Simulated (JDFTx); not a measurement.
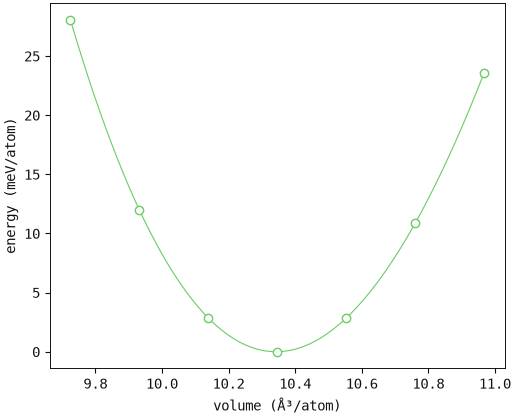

Plotted: energy against volume.

How it was computed, with JDFTx 1.7.0 (patched build): plane-wave DFT, no spin polarisation; energies at scaled volumes of the given cell, shape and fractions fixed, counted from the fit's minimum, third-order Birch-Murnaghan fit. Level: PBEsol.

Q: For which of these solids was it computed?
A. W, Im-3m (No. 229)
B. KBr, Fm-3m (No. 225)
C. SiC, F-43m (No. 216)

A: C, SiC: energy from 0.00 meV/atom to 28.05 meV/atom, V0 10.34 Å³/atom, B0 220 GPa. The others give: W, energy from 1.18 meV/atom to 67.04 meV/atom, V0 15.71 Å³/atom, B0 317 GPa; KBr, energy from 0.02 meV/atom to 10.38 meV/atom, V0 35.11 Å³/atom, B0 15.4 GPa.
